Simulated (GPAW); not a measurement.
# GdAlO3 (Pm-3m) in GPAW: settings compared

The runs below take GdAlO3 through equation of state, band structure, with vdW-DF2, PBE, PBE+U, optPBE-vdW.

Everything below comes from runs of GPAW 26.7.0. Logs are shortened: lines on timing, memory, paths and dates and some standing lists are left out, and cuts for length are marked. The log counts tension as positive stress, the text compression.

## 1. Starting point

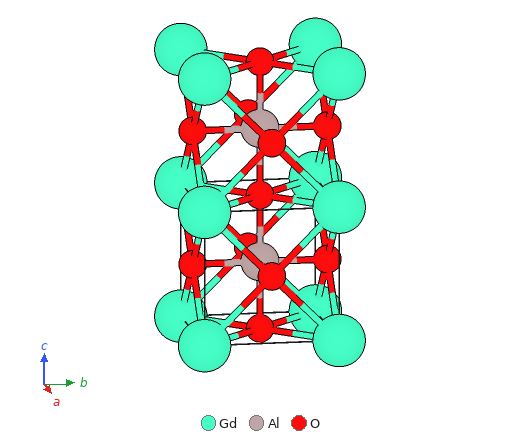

The structure, seen slightly off an axis (gadolinium teal, aluminium light grey, oxygen red).

The cell comes from a database or a generator and needn't be the stable form of this composition.

## 2. Equation of state, vdW-DF2, collinear spin, ferromagnetic start

run.py

```python
from ase.eos import EquationOfState
from ase.io import Trajectory, read
from ase.units import GPa
from gpaw import GPAW, PW

atoms = read('GdAlO3.cif')
atoms.set_initial_magnetic_moments([7.0, 0.0, 0.0, 0.0, 0.0])

traj = Trajectory('eos.traj', 'w')
volumes, energies = [], []
for x in [0.94, 0.96, 0.98, 1.0, 1.02, 1.04, 1.06]:
    a = atoms.copy()
    a.set_cell(atoms.cell * x**(1 / 3), scale_atoms=True)
    calc = GPAW(mode=PW(800),
                xc={'name': 'vdW-DF2', 'backend': 'libvdwxc'},
                kpts={'size': (5, 5, 5), 'gamma': True},
                occupations={'name': 'fermi-dirac', 'width': 0.05},
                nbands=38,
                convergence={'density': 1e-05, 'energy': 1e-05},
                maxiter=150,
                txt=f'eos-{x:.2f}.txt')
    a.calc = calc
    energies.append(a.get_potential_energy(force_consistent=True))
    volumes.append(a.get_volume())
    calc.write(f'eos-{x:.2f}.gpw')
    traj.write(a)
    print(f'{x:.2f} {volumes[-1]:10.4f} A^3 {energies[-1]:14.6f} eV', flush=True)

v0, e0, B = EquationOfState(volumes, energies, eos='birchmurnaghan').fit()
print(f'V0 = {v0:.4f} A^3, E0 = {e0:.6f} eV, B0 = {B / GPa:.2f} GPa')
```

GdAlO3.cif

```cif
data_GdAlO3
_cell_length_a 3.73532800
_cell_length_b 3.73532800
_cell_length_c 3.73532800
_cell_angle_alpha 90.00000000
_cell_angle_beta 90.00000000
_cell_angle_gamma 90.00000000
_space_group_name_H-M_alt 'P1'
_space_group_name_Hall 'P 1'
_space_group_IT_number 1
loop_
_space_group_symop_operation_xyz
'x,y,z'
loop_
_atom_site_label
_atom_site_type_symbol
_atom_site_symmetry_multiplicity
_atom_site_Wyckoff_symbol
_atom_site_fract_x
_atom_site_fract_y
_atom_site_fract_z
_atom_site_occupancy
Gd1 Gd 1 a 0.0000000000 0.0000000000 0.0000000000 1
Al1 Al 1 a 0.5000000000 0.5000000000 0.5000000000 1
O1 O 1 a 0.5000000000 0.5000000000 0.0000000000 1
O2 O 1 a 0.5000000000 0.0000000000 0.5000000000 1
O3 O 1 a 0.0000000000 0.5000000000 0.5000000000 1
```

Potentials or basis: GPAW PAW data sets (gpaw-data 1.2.1), pw.

The run is started by

```console
$ OMP_NUM_THREADS=1 python run.py
```

Output:

```text
__  _  _
 | _ |_)|_||  |
 |__||  | ||/\| - 26.7.0

Input parameters:
  mode=PW(ecut=800.0),
  convergence={'density': 1e-05, 'energy': 1e-05},
  kpts=MonkhorstPack(size=(5, 5, 5), gamma=True),
  maxiter=150,
  nbands=38,
  occupations=Occupations(name='fermi-dirac', width=0.05),
  xc=XC(name='vdW-DF2', backend='libvdwxc')

Diagonalizing LCAO Hamiltonian
Converting LCAO to pw mode
   .--------.
  /|        |
 * |        |
 |O|   Al   |
 | |  O     |
 | .--------.
 |/    O   /
 Gd-------*

Atoms  # Å, Bohr magnetons
|   | symbol |        x |        y |        z |    initial magnetic moments |
|---|--------|----------|----------|----------|-----------------------------|
| 0 |     Gd | 0.000000 | 0.000000 | 0.000000 | ( 0.0000,  0.0000,  7.0000) |
| 1 |     Al | 1.842422 | 1.842422 | 1.842422 | ( 0.0000,  0.0000,  0.0000) |
| 2 |      O | 1.842422 | 1.842422 | 0.000000 | ( 0.0000,  0.0000,  0.0000) |
| 3 |      O | 1.842422 | 0.000000 | 1.842422 | ( 0.0000,  0.0000,  0.0000) |
| 4 |      O | 0.000000 | 1.842422 | 1.842422 | ( 0.0000,  0.0000,  0.0000) |

Unit cell  # Å
| periodic |        x |        y |        z |  lengths |    angles |
|----------|----------|----------|----------|----------|-----------|
|      yes | 3.684844 | 0.000000 | 0.000000 | 3.684844 | 90.000000 |
|      yes | 0.000000 | 3.684844 | 0.000000 | 3.684844 | 90.000000 |
|      yes | 0.000000 | 0.000000 | 3.684844 | 3.684844 | 90.000000 |

Number of symmetries: 48
Symmetry operations  # r_c * U_cc + t_c -> r_c
|    | kind |            matrix            |
|----|------|------------------------------|
|  0 |  E   |  1, 0, 0,  0, 1, 0,  0, 0, 1 |
|  1 |  σ   |  1, 0, 0,  0, 1, 0,  0, 0,-1 |
|  2 |  σ   |  1, 0, 0,  0, 0, 1,  0, 1, 0 |
|  3 |  C4  |  1, 0, 0,  0, 0, 1,  0,-1, 0 |
|  4 |  C4  |  1, 0, 0,  0, 0,-1,  0, 1, 0 |
|  5 |  σ   |  1, 0, 0,  0, 0,-1,  0,-1, 0 |
|  6 |  σ   |  1, 0, 0,  0,-1, 0,  0, 0, 1 |
|  7 |  C2  |  1, 0, 0,  0,-1, 0,  0, 0,-1 |
|  8 |  σ   |  0, 1, 0,  1, 0, 0,  0, 0, 1 |
|  9 |  C2  |  0, 1, 0,  1, 0, 0,  0, 0,-1 |
| 10 |  C3  |  0, 1, 0,  0, 0, 1,  1, 0, 0 |
| 11 |  S6  |  0, 1, 0,  0, 0, 1, -1, 0, 0 |
| 12 |  S6  |  0, 1, 0,  0, 0,-1,  1, 0, 0 |
| 13 |  C3  |  0, 1, 0,  0, 0,-1, -1, 0, 0 |
| 14 |  C4  |  0, 1, 0, -1, 0, 0,  0, 0, 1 |
| 15 |  S4  |  0, 1, 0, -1, 0, 0,  0, 0,-1 |
| 16 |  C3  |  0, 0, 1,  1, 0, 0,  0, 1, 0 |
| 17 |  S6  |  0, 0, 1,  1, 0, 0,  0,-1, 0 |
| 18 |  σ   |  0, 0, 1,  0, 1, 0,  1, 0, 0 |
| 19 |  C4  |  0, 0, 1,  0, 1, 0, -1, 0, 0 |
| 20 |  C2  |  0, 0, 1,  0,-1, 0,  1, 0, 0 |
| 21 |  S4  |  0, 0, 1,  0,-1, 0, -1, 0, 0 |
| 22 |  S6  |  0, 0, 1, -1, 0, 0,  0, 1, 0 |
| 23 |  C3  |  0, 0, 1, -1, 0, 0,  0,-1, 0 |
| 24 |  S6  |  0, 0,-1,  1, 0, 0,  0, 1, 0 |
| 25 |  C3  |  0, 0,-1,  1, 0, 0,  0,-1, 0 |
| 26 |  C4  |  0, 0,-1,  0, 1, 0,  1, 0, 0 |
| 27 |  σ   |  0, 0,-1,  0, 1, 0, -1, 0, 0 |
| 28 |  S4  |  0, 0,-1,  0,-1, 0,  1, 0, 0 |
| 29 |  C2  |  0, 0,-1,  0,-1, 0, -1, 0, 0 |
| 30 |  C3  |  0, 0,-1, -1, 0, 0,  0, 1, 0 |
| 31 |  S6  |  0, 0,-1, -1, 0, 0,  0,-1, 0 |
| 32 |  C4  |  0,-1, 0,  1, 0, 0,  0, 0, 1 |
| 33 |  S4  |  0,-1, 0,  1, 0, 0,  0, 0,-1 |
| 34 |  S6  |  0,-1, 0,  0, 0, 1,  1, 0, 0 |
| 35 |  C3  |  0,-1, 0,  0, 0, 1, -1, 0, 0 |
| 36 |  C3  |  0,-1, 0,  0, 0,-1,  1, 0, 0 |
| 37 |  S6  |  0,-1, 0,  0, 0,-1, -1, 0, 0 |
| 38 |  σ   |  0,-1, 0, -1, 0, 0,  0, 0, 1 |
| 39 |  C2  |  0,-1, 0, -1, 0, 0,  0, 0,-1 |
| 40 |  σ   | -1, 0, 0,  0, 1, 0,  0, 0, 1 |
| 41 |  C2  | -1, 0, 0,  0, 1, 0,  0, 0,-1 |
| 42 |  C2  | -1, 0, 0,  0, 0, 1,  0, 1, 0 |
| 43 |  S4  | -1, 0, 0,  0, 0, 1,  0,-1, 0 |
| 44 |  S4  | -1, 0, 0,  0, 0,-1,  0, 1, 0 |
| 45 |  C2  | -1, 0, 0,  0, 0,-1,  0,-1, 0 |
| 46 |  C2  | -1, 0, 0,  0,-1, 0,  0, 0, 1 |
| 47 |  i   | -1, 0, 0,  0,-1, 0,  0, 0,-1 |

BZ-sampling:
  Number of BZ points: 125
  Number of IBZ points: 10

  Monkhorst-Pack size: [5, 5, 5]
  Monkhorst-Pack shift: [0, 0, 0]

K-points  # in reciprocal-cell coordinates
|   |                                coordinates |     weight |
|---|--------------------------------------------|------------|
| 0 | (  0.00000000,   0.00000000,   0.00000000) | 0.00800000 |
| 1 | (  0.20000000,   0.00000000,   0.00000000) | 0.04800000 |
| 2 | (  0.20000000,   0.20000000,   0.00000000) | 0.09600000 |
| 3 | (  0.20000000,   0.20000000,   0.20000000) | 0.06400000 |
| 4 | (  0.40000000,   0.00000000,   0.00000000) | 0.04800000 |
| 5 | (  0.40000000,   0.20000000,   0.00000000) | 0.19200000 |
| 6 | (  0.40000000,   0.20000000,   0.20000000) | 0.19200000 |
| 7 | (  0.40000000,   0.40000000,   0.00000000) | 0.09600000 |
| 8 | (  0.40000000,   0.40000000,   0.20000000) | 0.19200000 |
| 9 | (  0.40000000,   0.40000000,   0.40000000) | 0.06400000 |

Plane wave coefficients: 2596
Cutoff: 800.0 eV

Spin-components: 2 (collinear spins)
Bands:           38
Projectors:      28
Spin-degeneracy: 1
Datatype:        complex128

Parallelization:
  kpt:    1
  domain: 1
  band:   1

Density:
  Valence electrons: 39.0
  Components: 2
  Grid points: [25 25 25]
  Charge: 0.0  # |e|

Potential:
  Grid points: [25 25 25]

species:
  Gd:
    name:    Gadolinium
    Z:       64.0
    valence: 18
    core:    46
    charge:  0.0  # [|e|]
    compensation charges:
      type: gauss
      rc: 0.35  # [Å]
      lmax: 2
    cutoffs:
      filter: 1.17  # [Å]
      core: 1.83  # [Å]
    projectors
    | kind |    occ | energy [eV] | rcut [Å] |
    |------|--------|-------------|----------|
    |   5s |  2.000 |     -49.740 |    1.164 |
    |   6s |  2.000 |      -4.126 |    1.164 |
    |   5p |  6.000 |     -27.264 |    1.164 |
    |   6p |  0.000 |      -1.333 |    1.164 |
    |   5d |  1.000 |      -2.532 |    1.164 |
    |   4f |  7.000 |      -8.689 |    1.164 |
    |    d |        |      24.679 |    1.164 |
    |    f |        |      18.522 |    1.164 |

    Using partial waves for Gd as LCAO basis

  Al:
    name:    Aluminium
    Z:       13.0
    valence: 3
    core:    10
    charge:  0.0  # [|e|]
    compensation charges:
      type: gauss
      rc: 0.34  # [Å]
      lmax: 2
    cutoffs:
      filter: 1.91  # [Å]
      core: 2.36  # [Å]
    projectors
    | kind |    occ | energy [eV] | rcut [Å] |
    |------|--------|-------------|----------|
    |   3s |  2.000 |      -7.753 |    1.085 |
    |   3p |  1.000 |      -2.712 |    1.085 |
    |    s |        |      19.459 |    1.085 |
    |    p |        |      24.499 |    1.085 |
    |    d |        |       0.000 |    1.085 |

    Using partial waves for Al as LCAO basis

  O:
    name:    Oxygen
    Z:       8.0
    valence: 6
    core:    2
    charge:  0.0  # [|e|]
    compensation charges:
      type: gauss
      rc: 0.21  # [Å]
      lmax: 2
    cutoffs:
      filter: 1.17  # [Å]
      core: 0.83  # [Å]
    projectors
    | kind |    occ | energy [eV] | rcut [Å] |
    |------|--------|-------------|----------|
    |   2s |  2.000 |     -23.961 |    0.688 |
    |   2p |  4.000 |      -9.029 |    0.598 |
    |    s |        |       3.251 |    0.688 |
    |    p |        |      18.182 |    0.598 |
    |    d |        |       0.000 |    0.619 |

    Using partial waves for O as LCAO basis

Reference energy: -319427.554094  # eV

eigensolver:
  PPCG
  Converge bands: occupied
  niter=2

density mixing:
  MSR1-Mixer
  Pratt-step length: 0.05
  Maximum mixing coefficient: 0.75
  Old densities: 10
  SVD Regularization: 0.005
  Good broyden scale: 1.0
  Trust region scale: 1.0
  Backstep threshold: 4.0
  History deletion threshold: 6.0
  Fourier metric: weight=20.0, sigma=0.015

occupation numbers:
  Fermi-Dirac:
    width: 0.0500  # eV

poisson solver:
  ecut: 6400.0  # eV

xc functional:
  name: vdW-DF2 with libvdwxc
  Mode: serial
  Semilocal: GGA_X_RPW86+LDA_C_PW with 2 nearest neighbor stencil
  Local blocksize: 50 x 50 x 50
  PAW datasets: PBE

convergence criteria:
- Maximum integral of absolute [dens]ity change: 1e-05 electrons / valence electron
- Maximum [total energy] change in last 3 cyles: 1e-05 eV / valence electron
- Maximum integral of absolute [eigenst]ate change: 4e-08 eV^2 / valence electron
maximum number of iterations: 150

SCF iterations
|iter     | |      energy | eigst |  dens |  magmom |
|---------|-|-------------|-------|-------|---------|
|iter:   1| | -260.181366 | +0.42 |       |  +6.9950|
|iter:   2| | -254.777417 | -1.14 | -0.71 |  +6.9683|
|iter:   3| | -249.122073 | -1.03 | -0.84 |  +7.0127|
|iter:   4| | -246.221689 | -1.04 | -0.99 |  +7.0589|
|iter:   5| | -246.120962 | -2.46 | -1.31 |  +7.0604|
|iter:   6| | -246.081703 | -2.10 | -1.38 |  +7.0439|
|iter:   7| | -246.118611 | -2.96 | -1.71 |  +7.0166|
|iter:   8| | -246.112857 | -3.25 | -1.98 |  +6.9795|
|iter:   9| | -246.114952 | -4.36 | -2.40 |  +6.9831|
|iter:  10| | -246.112797 | -4.03 | -2.54 |  +6.9871|
|iter:  11| | -246.112614 | -4.64 | -2.67 |  +6.9972|
|iter:  12| | -246.112664c| -5.71 | -3.22 |  +6.9994|
|iter:  13| | -246.112668c| -6.34 | -3.51 |  +7.0004|
|iter:  14| | -246.112668c| -7.73c| -4.17 |  +7.0001|
|iter:  15| | -246.112668c| -7.74c| -4.84 |  +7.0000|
|iter:  16| | -246.112668c| -8.84c| -5.54c|  +7.0000|

Converged in 16 steps
Energy contributions relative to reference atoms: (reference = -319427.554094)

Energy contributions:
  Kinetic:         110.401135
  Coulomb:         -98.470725
  Zero:             -0.590197
  External:          0.000000
  Xc:             -257.452880
  Entropy:          -0.000000
  Spinorbit:         0.000000
  ----------------------------
  Free energy:    -246.112668
  Extrapolated:   -246.112668

dipole moment: (-30.801202, -30.801202, -30.801202)  # |e|*Ang

Total magnetic moment: (0.000000, 0.000000, 6.999997)

Local magnetic moments
|        x |        y |         z |
|----------|----------|-----------|
| 0.000000 | 0.000000 |  6.827689 |  # Gd   0
| 0.000000 | 0.000000 | -0.000622 |  # Al   1
| 0.000000 | 0.000000 |  0.010843 |  # O    2
| 0.000000 | 0.000000 |  0.010843 |  # O    3
| 0.000000 | 0.000000 |  0.010843 |  # O    4

Fermi level: 10.616
Eigenvalues  # (at kpt = [0.000, 0.000, 0.000])
| band index |      eig [eV] | occ [0-1] |      eig [eV] | occ [0-1] |
|------------|---------------|-----------|---------------|-----------|
|          0 |       -33.696 |     1.000 |       -30.938 |     1.000 |
|        ... |               |           |               |           |
|         12 |         6.395 |     1.000 |         8.049 |     1.000 |
|         13 |         6.740 |     1.000 |         9.230 |     1.000 |
|         14 |         6.849 |     1.000 |         9.230 |     1.000 |
|         15 |         6.849 |     1.000 |         9.230 |     1.000 |
|         16 |         6.849 |     1.000 |        11.739 |     0.000 |
|         17 |         8.691 |     1.000 |        11.868 |     0.000 |
|         18 |         8.691 |     1.000 |        11.868 |     0.000 |
|         19 |         8.691 |     1.000 |        11.868 |     0.000 |
|         20 |         9.219 |     1.000 |        12.093 |     0.000 |
|         21 |         9.219 |     1.000 |        12.093 |     0.000 |
|         22 |         9.219 |     1.000 |        12.093 |     0.000 |
|         23 |        12.869 |     0.000 |        13.537 |     0.000 |
|         24 |        12.869 |     0.000 |        13.537 |     0.000 |
|         25 |        14.893 |     0.000 |        15.720 |     0.000 |
|         26 |        14.893 |     0.000 |        15.720 |     0.000 |
|        ... |               |           |               |           |
|         37 |        34.969 |     0.000 |        35.462 |     0.000 |

Gap: 1.925 eV
Transition (v -> c):
  (s=0, k=9, n=22, [0.40, 0.40, 0.40]) -> (s=1, k=4, n=16, [0.40, 0.00, 0.00])
Direct/indirect transitions are different
Direct gap: 1.959 eV
Transition at: (s=0->1, k=9, n=22, [0.40, 0.40, 0.40])
# Writing to eos-0.96.gpw (mode='')
```

It took 7.6 min on 1 thread of Arm Neoverse V1, shared host; peak memory 0.6 GiB.

Results:

- Equilibrium volume: 10.93 Å³/atom
- Bulk modulus: 186 GPa
- Pressure derivative of the bulk modulus: 4.7

Energy against volume, from the lowest point:
| volume (Å³/atom) | energy (meV/atom) |
| --- | --- |
| 9.798 | 83.76 |
| 10.007 | 53.40 |
| 10.215 | 30.67 |
| 10.424 | 14.62 |
| 10.632 | 4.62 |
| 10.841 | 0.00 |
| 11.049 | 0.30 |

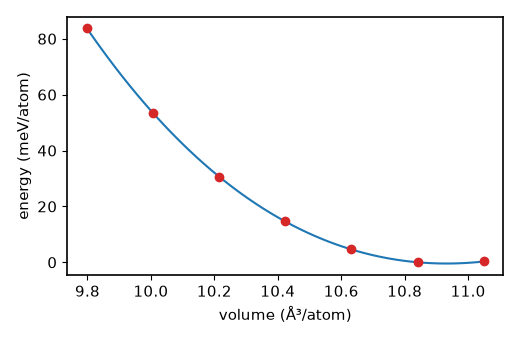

E(V) and its fit.

Caveat: one-centre terms of the f shell are cut off; the PAW data sets were made with another functional, which shifts forces and pressure a little; spin-orbit coupling is left out, which moves the levels of the heavy elements; without U or exact exchange the place of the open f shell is unreliable, which can spoil levels, moments and volumes.

## 3. Equation of state, PBE, collinear spin, ferromagnetic start

run.py, as its differences from that of step 2:

```diff
@@ -1,3 +1,4 @@
+from ase import Atoms
 from ase.eos import EquationOfState
-from ase.io import Trajectory, read
+from ase.io import Trajectory
 from ase.units import GPa
@@ -5,3 +6,12 @@
 
-atoms = read('GdAlO3.cif')
+atoms = Atoms(['Gd', 'Al', 'O', 'O', 'O'],
+              cell=[[3.735328, 0.0, 0.0],
+                    [0.0, 3.735328, 0.0],
+                    [0.0, 0.0, 3.735328]],
+              scaled_positions=[[0.0, 0.0, 0.0],
+                                [0.5, 0.5, 0.5],
+                                [0.5, 0.5, 0.0],
+                                [0.5, 0.0, 0.5],
+                                [0.0, 0.5, 0.5]],
+              pbc=True)
 atoms.set_initial_magnetic_moments([7.0, 0.0, 0.0, 0.0, 0.0])
@@ -14,3 +24,3 @@
     calc = GPAW(mode=PW(800),
-                xc={'name': 'vdW-DF2', 'backend': 'libvdwxc'},
+                xc='PBE',
                 kpts={'size': (5, 5, 5), 'gamma': True},
@@ -24,5 +34,6 @@
     volumes.append(a.get_volume())
+    p = -a.get_stress()[:3].mean() / GPa
     calc.write(f'eos-{x:.2f}.gpw')
     traj.write(a)
-    print(f'{x:.2f} {volumes[-1]:10.4f} A^3 {energies[-1]:14.6f} eV', flush=True)
+    print(f'{x:.2f} {volumes[-1]:10.4f} A^3 {energies[-1]:14.6f} eV {p:9.3f} GPa', flush=True)
```

Potentials or basis: GPAW PAW data sets (gpaw-data 1.2.1), pw.

The run is started by

```console
$ OMP_NUM_THREADS=1 python run.py
```

Run time: 7.8 min. Hardware: 1 thread of Arm Neoverse V1, shared host; peak memory 0.51 GiB.

Results (log left out):

- Equilibrium volume: 10.52 Å³/atom
- Bulk modulus: 199 GPa
- Pressure derivative of the bulk modulus: 4.3

Energy against volume, from the lowest point:
```
volume (Å³/atom)  energy (meV/atom)
           9.798              34.10
          10.007              16.30
          10.215               5.15
          10.424               0.00
          10.632               0.28
          10.841               5.37
          11.049              14.87
```

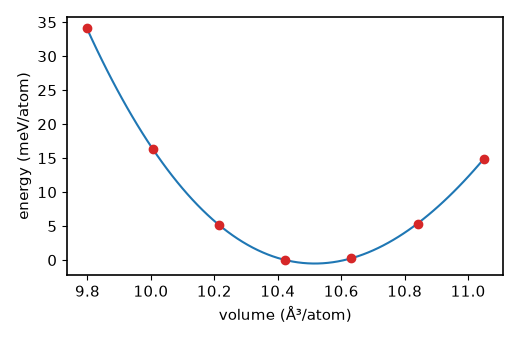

The points and the Birch-Murnaghan fit.

Caveat: one-centre terms of the f shell are cut off; spin-orbit coupling is left out, which moves the levels of the heavy elements; without U or exact exchange the place of the open f shell is unreliable, which can spoil levels, moments and volumes.

(Part 1 of 2 ends here.)
